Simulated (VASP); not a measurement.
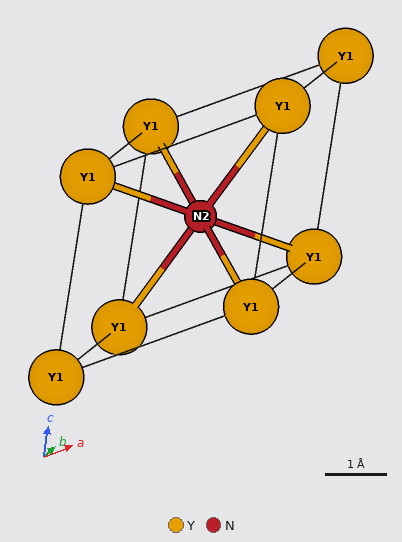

**Figure 1.** The starting structure (ball-and-stick view of the cell of the calculation, seen slightly off an axis; atoms are numbered from 1 in the order of the input). Near neighbours in the crystal (not all of them lie inside the picture): Y has 6 N at 2.43 to 2.45 Å; N has 6 Y at 2.43 to 2.45 Å.

## Run report: YN, geometry relaxation

YN (2 atoms in the cell), computed with Kohn-Sham DFT of a periodic cell, PBEsol with D4, VASP PAW PBE potentials, minimal, no spin polarisation (VASP 6.6.1).

The structure derives from an entry of the Crystallography Open Database. Some settings of this run were made unusual or wrong on purpose.

## OSZICAR
```
N       E                     dE             d eps       ncg     rms          rms(c)
DAV:   1     0.536438216136E+02    0.53644E+02   -0.85733E+03  8784   0.130E+03
DAV:   2    -0.193385398533E+02   -0.72982E+02   -0.67311E+02 11820   0.249E+02
DAV:   3    -0.224153542546E+02   -0.30768E+01   -0.30543E+01 11524   0.458E+01
DAV:   4    -0.225091929888E+02   -0.93839E-01   -0.93789E-01 11444   0.729E+00
DAV:   5    -0.225111345884E+02   -0.19416E-02   -0.19415E-02 11376   0.861E-01    0.324E+01
DAV:   6    -0.193397042286E+02    0.31714E+01   -0.16202E+01 10416   0.291E+01    0.330E+01
DAV:   7    -0.191613993201E+02    0.17830E+00   -0.12180E+00 11180   0.839E+00    0.240E+01
DAV:   8    -0.191388291300E+02    0.22570E-01   -0.27806E-01 10824   0.482E+00    0.784E+00
DAV:   9    -0.191274834611E+02    0.11346E-01   -0.44104E-02 11364   0.175E+00    0.803E-01
DAV:  10    -0.191275482346E+02   -0.64773E-04   -0.61605E-04 10692   0.264E-01    0.647E-01
DAV:  11    -0.191276450175E+02   -0.96783E-04   -0.66449E-04 10092   0.278E-01    0.698E-02
DAV:  12    -0.191276429780E+02    0.20396E-05   -0.52466E-05 10452   0.687E-02    0.958E-02
DAV:  13    -0.191276422351E+02    0.74288E-06   -0.50113E-06 11444   0.194E-02
   1 F= -.19480872E+02 E0= -.19480872E+02  d E =-.194809E+02
```

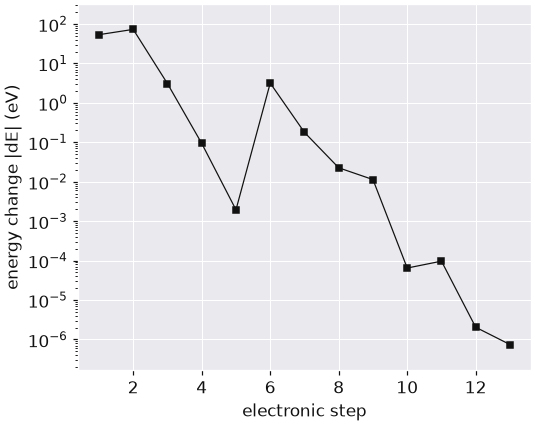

**Figure 2.** Convergence of the self-consistent field: energy change |dE| against the electronic step. It takes 13 electronic steps. The density is held fixed in the first few steps, and dE rises again when its update begins.

## Parts of OUTCAR
```
SYSTEM = YN
   PREC = Accurate
   ENCUT = 500
   EDIFF = 1E-6
   ISMEAR = -5
   LREAL = .FALSE.
   LASPH = .TRUE.
   NELM = 97
   ISIF = 2
   GGA = PS
   IVDW = 13
   IBRION = 2
   NSW = 2
   EDIFFG = -0.02

 ion  position               nearest neighbor table
   1  0.004  1.000  0.998-   2 2.43   2 2.43   2 2.44   2 2.44   2 2.44   2 2.45
   2  0.501  0.502  0.499-   1 2.43   1 2.43   1 2.44   1 2.44   1 2.44   1 2.45

  LATTYP: Found a face centered cubic cell.
 ALAT       =     4.8770000000

  Lattice vectors:

 A1 = (   0.0000000000,   2.4385000000,   2.4385000000)
 A2 = (   2.4385000000,   0.0000000000,   2.4385000000)
 A3 = (   2.4385000000,   2.4385000000,   0.0000000000)

Analysis of symmetry for initial positions (statically):
=====================================================================
 Subroutine PRICEL returns:
 Original cell was already a primitive cell.

 Routine SETGRP: Setting up the symmetry group for a
 face centered cubic supercell.

 Subroutine GETGRP returns: Found  1 space group operations
 (whereof  1 operations were pure point group operations)
 out of a pool of 48 trial point group operations.

The static configuration has the point symmetry C_1 .

Analysis of symmetry for dynamics (positions and initial velocities):
=====================================================================
 Subroutine PRICEL returns:
 Original cell was already a primitive cell.

 Routine SETGRP: Setting up the symmetry group for a
 face centered cubic supercell.

 Subroutine GETGRP returns: Found  1 space group operations
 (whereof  1 operations were pure point group operations)
 out of a pool of 48 trial point group operations.

The dynamic configuration has the point symmetry C_1 .

Analysis of constrained symmetry for selective dynamics:
=====================================================================
 Subroutine PRICEL returns:
 Original cell was already a primitive cell.

 Routine SETGRP: Setting up the symmetry group for a
 face centered cubic supercell.

 Subroutine GETGRP returns: Found  1 space group operations
 (whereof  1 operations were pure point group operations)
 out of a pool of 48 trial point group operations.

The constrained configuration has the point symmetry C_1 .

 Subroutine INISYM returns: Found  1 space group operations
 (whereof  1 operations are pure point group operations),
 and found     1 'primitive' translations

----------------------------------------------------------------------------------------

                                     Primitive cell

  volume of cell :      29.0000

  direct lattice vectors                    reciprocal lattice vectors
     0.000000000  2.438500000  2.438500000    -0.205044084  0.205044084  0.205044084
     2.438500000  0.000000000  2.438500000     0.205044084 -0.205044084  0.205044084
     2.438500000  2.438500000  0.000000000     0.205044084  0.205044084 -0.205044084

  length of vectors
     3.448559772  3.448559772  3.448559772     0.355146772  0.355146772  0.355146772

  position of ions in fractional coordinates (direct lattice)
     0.004058000  0.999988000  0.998005000
     0.500752000  0.502499000  0.499214000

  ion indices of the primitive-cell ions
   primitive index   ion index
                 1           1
                 2           2

----------------------------------------------------------------------------------------

 KPOINTS: regular mesh

Automatic generation of k-mesh.
 Grid dimensions read from file:
 generate k-points for:    9    9    9

 Generating k-lattice:

  Cartesian coordinates                     Fractional coordinates (reciprocal lattice)
    -0.022782676  0.022782676  0.022782676     0.111111111  0.000000000  0.000000000
     0.022782676 -0.022782676  0.022782676     0.000000000  0.111111111  0.000000000
     0.022782676  0.022782676 -0.022782676     0.000000000  0.000000000  0.111111111

  Length of vectors
     0.039460752  0.039460752  0.039460752

  Shift w.r.t. Gamma in fractional coordinates (k-lattice)
     0.000000000  0.000000000  0.000000000

 TETIRR: Found   2184 inequivalent tetrahedra from     4374

 Subroutine IBZKPT returns following result:
 ===========================================

 Found    365 irreducible k-points:

 Following reciprocal coordinates:
            Coordinates               Weight
  0.000000  0.000000  0.000000      1.000000
  0.111111  0.000000  0.000000      2.000000
  0.000000  0.111111  0.000000      2.000000
  0.000000  0.000000  0.111111      2.000000
  0.111111  0.111111  0.111111      2.000000
  0.222222  0.000000  0.000000      2.000000
  0.000000  0.222222  0.000000      2.000000
  0.000000  0.000000  0.222222      2.000000
  0.222222  0.222222  0.222222      2.000000
  0.333333  0.000000  0.000000      2.000000
  0.000000  0.333333  0.000000      2.000000
  0.000000  0.000000  0.333333      2.000000
  0.333333  0.333333  0.333333      2.000000
  0.444444  0.000000  0.000000      2.000000
  0.000000  0.444444  0.000000      2.000000
  0.000000  0.000000  0.444444      2.000000
  0.444444  0.444444  0.444444      2.000000
  0.111111  0.111111  0.000000      2.000000
  0.000000  0.111111  0.111111      2.000000
  0.111111  0.000000  0.111111      2.000000
  0.222222  0.111111  0.000000      2.000000
  0.000000  0.222222  0.111111      2.000000
  0.111111  0.000000  0.222222      2.000000
  0.111111  0.111111 -0.111111      2.000000
 [... further k-points ...]
   k-points           NKPTS =    365   k-points in BZ     NKDIM =    365   number of bands    NBANDS=     12
   number of dos      NEDOS =    301   number of ions     NIONS =      2
   total plane-waves  NPLWV =  21952
   dimension x,y,z NGX =    28 NGY =   28 NGZ =   28
   dimension x,y,z NGXF=    56 NGYF=   56 NGZF=   56
   ions per type =               1   1
   NGX,Y,Z   is equivalent  to a cutoff of  13.50, 13.50, 13.50 a.u.
   NGXF,Y,Z  is equivalent  to a cutoff of  27.00, 27.00, 27.00 a.u.
 SYSTEM =  YN
   PREC   = accura    normal or accurate (medium, high low for compatibility)
   ISTART =      0    job   : 0-new  1-cont  2-samecut
   ICHARG =      2    charge: 1-file 2-atom 10-const
   ISPIN  =      1    spin polarized calculation?
   LNONCOLLINEAR =      F non collinear calculations
   LSORBIT =      F    spin-orbit coupling
   LASPH  =      T    aspherical Exc in radial PAW
   ENCUT  =  500.0 eV  36.75 Ry    6.06 a.u.   6.29  6.29  6.29*2*pi/ulx,y,z
   NELM   =     97;   NELMIN=  2; NELMDL= -5     # of ELM steps
   EDIFF  = 0.1E-05   stopping-criterion for ELM
   LREAL  =      F    real-space projection
   EDIFFG = -.2E-01   stopping-criterion for IOM
   NSW    =      2    number of steps for IOM
   IBRION =      2    ionic relax: 0-MD 1-quasi-New 2-CG
   NFREE  =      1    steps in history (QN), initial steepest desc. (CG)
   ISIF   =      2    stress and relaxation
   ISYM   =      2    0-nonsym 1-usesym 2-fastsym
   POTIM  = 0.5000    time-step for ionic-motion
   TEBEG  =    0.0;   TEEND  =   0.0 temperature during run
   PSTRESS=    0.0 pullay stress
   NELECT =      16.0000    total number of electrons
   NUPDOWN=      -1.0000    fix difference up-down
   EMIN   =  10.00;   EMAX   =-10.00  energy-range for DOS
   EFERMI =   0.00;   METHOD = LEGACY
   ISMEAR =    -5;   SIGMA  =   0.05  broadening in eV -4-tet -1-fermi 0-gaus
   EFERMI_NEDOS =   21; number of points for ismear=-14 and -15
   IALGO  =     38    algorithm
   IMIX   =      4    mixing-type and parameters
     AMIX     =   0.40;   BMIX     =  1.00
     AMIX_MAG =   1.60;   BMIX_MAG =  1.00
  volume/ion in A,a.u.               =      14.50        97.85
  Fermi-wavevector in a.u.,A,eV,Ry     =   1.342710  2.537353 24.529520  1.802869
  Thomas-Fermi vector in A             =   2.470842
   LORBIT       =      0    0 simple, 1 ext, 2 COOP (PROOUT), +10 PAW based schemes
   GGA     = PS    functional components
   LHFCALC =     F    Hartree Fock is set to
   AEXX    =    0.0000 exact exchange contribution
   IVDW    =    13    specifies the selected vdW correction
   VDW_S6         =  1.00000000  s6, scaling of the dipole-dipole dispersion
   VDW_S8         =  1.71885698  s8, scaling of the dipole-quadrupole dispersion
   VDW_A1         =  0.47901421  a1, scaling of the critical radii
   VDW_A2         =  5.96771589  a2, offset of the critical radii
   VDW_S9         =  1.00000000  s9, scaling of the three-body dispersion
   VDW_RADIUS     = 31.75063494  two-body interaction cutoff (in Angstroms)
   VDW_CNRADIUS   = 15.87531747  CN, coordination number cutoff (in Angstroms)
   LEPSILON=     F    determine dielectric tensor
   LRPA    =     F    only Hartree local field effects (RPA)
 conjugate gradient relaxation of ions
 non-spin polarized calculation
 Fermi weights with tetrahedron method with Bloechl corrections
  energy-cutoff  :      500.00
  volume of cell :       29.00
 maximum number of plane-waves:       751
 NGX is ok and might be reduce to    28
   NGX = 13   NGY = 13   NGZ = 13

 number of electron      16.0000001 magnetization

 Free energy of the ion-electron system (eV)
  ---------------------------------------------------
  ext. energy  EPLUGINS =         0.00000000
  ---------------------------------------------------
  free energy    TOTEN  =       -19.12764224 eV

  energy without entropy =      -19.12764224  energy(sigma->0) =      -19.12764224

 E-fermi :   4.1635     XC(G=0): -11.4812     alpha+bet :-13.5228

 val. band max:        4.0511347515   @ k =   0.0000   0.0000   0.0000
 cond. band min:       4.2079567066   @ k =   0.0000   0.4444   0.4444
 fundamental gap:      0.1568219551
 Fermi energy:         4.1634979147

 k-point     1 :       0.0000    0.0000    0.0000
  band No.  band energies     occupation
      1     -36.6104      2.00000
      2     -16.2722      2.00000
      3     -16.2722      2.00000
      4     -16.2722      2.00000
      5      -8.8330      2.00000
      6       4.0507      2.00000
      7       4.0509      2.00000
      8       4.0511      2.00000
      9       7.1548      0.00000
     10       7.1557      0.00000
     11       7.1561      0.00000
     12       8.1900      0.00000

 k-point     2 :       0.1111    0.0000    0.0000
  band No.  band energies     occupation
      1     -36.5959      2.00000
      2     -16.4320      2.00000
      3     -16.2826      2.00000
      4     -16.2826      2.00000
      5      -8.6099      2.00000
      6       3.2870      2.00000
      7       3.6334      2.00000
      8       3.6338      2.00000
      9       7.2453      0.00000
     10       7.4607      0.00000
     11       7.4613      0.00000
     12       8.8973      0.00000

 k-point     3 :       0.0000    0.1111    0.0000
  band No.  band energies     occupation
      1     -36.5959      2.00000
      2     -16.4320      2.00000
      3     -16.2826      2.00000
      4     -16.2826      2.00000
      5      -8.6099      2.00000
      6       3.2867      2.00000
      7       3.6335      2.00000
      8       3.6342      2.00000
      9       7.2447      0.00000
     10       7.4606      0.00000
     11       7.4617      0.00000
     12       8.8972      0.00000

 k-point     4 :       0.0000    0.0000    0.1111
  band No.  band energies     occupation
      1     -36.5959      2.00000
      2     -16.4320      2.00000
      3     -16.2826      2.00000
      4     -16.2826      2.00000
      5      -8.6099      2.00000
      6       3.2863      2.00000
      7       3.6335      2.00000
      8       3.6347      2.00000
      9       7.2441      0.00000
     10       7.4608      0.00000
     11       7.4618      0.00000
     12       8.8971      0.00000

 k-point     5 :       0.1111    0.1111    0.1111
  band No.  band energies     occupation
      1     -36.5959      2.00000
      2     -16.4320      2.00000
      3     -16.2826      2.00000
      4     -16.2826      2.00000
      5      -8.6099      2.00000
      6       3.2862      2.00000
      7       3.6335      2.00000
      8       3.6349      2.00000
      9       7.2440      0.00000
     10       7.4610      0.00000
     11       7.4617      0.00000
     12       8.8970      0.00000

 [... the levels of 18 k-points are left out ...]

 k-point    24 :       0.1111    0.1111   -0.1111
  band No.  band energies     occupation
      1     -36.5615      2.00000
      2     -16.6991      2.00000
      3     -16.3540      2.00000
      4     -16.3329      2.00000
      5      -8.1815      2.00000
      6       1.8800      2.00000
      7       3.1918      2.00000
      8       3.3682      2.00000
      9       6.5370      0.00000
     10       8.5845      0.00000
     11       8.7186      0.00000
     12       9.5246      0.00000

 [... further k-points ...]

------------------------ aborting loop because EDIFF is reached ----------------------------------------

  DFT-D4 for vdW energy calculation

  Edisp (eV):   -0.35323

  FORCE on cell =-STRESS in cart. coord.  units (eV):
  Direction    XX          YY          ZZ          XY          YZ          ZX
  --------------------------------------------------------------------------------------
  -------------------------------------------------------------------------------------
  Total      -0.79405    -0.79642    -0.79741     0.00034    -0.00007     0.00015
  in kB     -43.86915   -44.00016   -44.05510     0.01894    -0.00407     0.00835
  external pressure =      -43.97 kB  Pullay stress =        0.00 kB

 VOLUME and BASIS-vectors are now :
 -----------------------------------------------------------------------------
  energy-cutoff  :      500.00
  volume of cell :       29.00
      direct lattice vectors                 reciprocal lattice vectors
     0.000000000  2.438500000  2.438500000    -0.205044084  0.205044084  0.205044084
     2.438500000  0.000000000  2.438500000     0.205044084 -0.205044084  0.205044084
     2.438500000  2.438500000  0.000000000     0.205044084  0.205044084 -0.205044084

 POSITION                                       TOTAL-FORCE (eV/Angst)
 -----------------------------------------------------------------------------------
      4.87211      2.44353      2.44837         0.007313     -0.004059     -0.001506
      2.44268      2.43842      2.44643        -0.007313      0.004059      0.001506
 -----------------------------------------------------------------------------------
    total drift:                               -0.000023     -0.000007     -0.000075

  FREE ENERGIE OF THE ION-ELECTRON SYSTEM (eV)
  ---------------------------------------------------
  free  energy   TOTEN  =       -19.4808716869 eV

  energy  without entropy=      -19.4808716869  energy(sigma->0) =      -19.48087169

 reached required accuracy - stopping structural energy minimisation
```

## CONTCAR
```
YN
   1.00000000000000
     0.0000000000000000    2.4384999999999999    2.4384999999999999
     2.4384999999999999    0.0000000000000000    2.4384999999999999
     2.4384999999999999    2.4384999999999999    0.0000000000000000
  Y               N
     1     1
Selective dynamics
Direct
     0.0040580000000006    0.9999880000000019    0.9980049999999991   F   F   F
     0.5007519999999985    0.5024990000000003    0.4992140000000020   T   T   T

  0.00000000E+00  0.00000000E+00  0.00000000E+00
  0.00000000E+00  0.00000000E+00  0.00000000E+00
```

The run was set up as follows.

## INCAR
```
SYSTEM = YN
PREC = Accurate
ENCUT = 500
EDIFF = 1E-6
ISMEAR = -5
SIGMA = 0.05
LREAL = .FALSE.
LASPH = .TRUE.
NELM = 97
ALGO = Normal
ISIF = 2
LWAVE = .FALSE.
LCHARG = .FALSE.
GGA = PS
IVDW = 13
IBRION = 2
NSW = 2
EDIFFG = -0.02
```

## KPOINTS
```
regular mesh
0
G
  9 9 9
  0 0 0
```

## POSCAR
```
YN
1.0
    0.0000000000      2.4385000000      2.4385000000
    2.4385000000      0.0000000000      2.4385000000
    2.4385000000      2.4385000000      0.0000000000
Y N
1 1
Selective dynamics
Direct
    0.0040580000     -0.0000120000     -0.0019950000  F F F
    0.5007520000      0.5024990000      0.4992140000  T T T
```

Launched with:
```bash
cat potpaw_PBE.64/Y_sv/POTCAR potpaw_PBE.64/N/POTCAR > POTCAR
mpirun -np 1 vasp_std > vasp.out
```

## What the run reported

- outcome: converged
- space group (tolerance 0.01 Å): Cm (8)
- electrons treated: 16
- free energy: −19.4809 eV
- dispersion energy: −0.3532 eV
- Fermi energy: 4.163 eV
- gap on the k-point mesh: 0.16 eV
- pressure: −4.40 GPa
- final volume: 29.00 Å³
- largest force (length of the vector), held atoms and coordinates included: 0.008 eV/Å
- hardware: 1 thread of Intel Xeon (Granite Rapids), 160 GiB of memory available, shared host
- wall time: 66 s
- peak memory: 0.3 GiB

## Diagnosis

Some settings of this run were drawn to be unusual or wrong (NELM set to 97; NSW set to 2). It converged; results that depend on the unusual settings are not reference values.
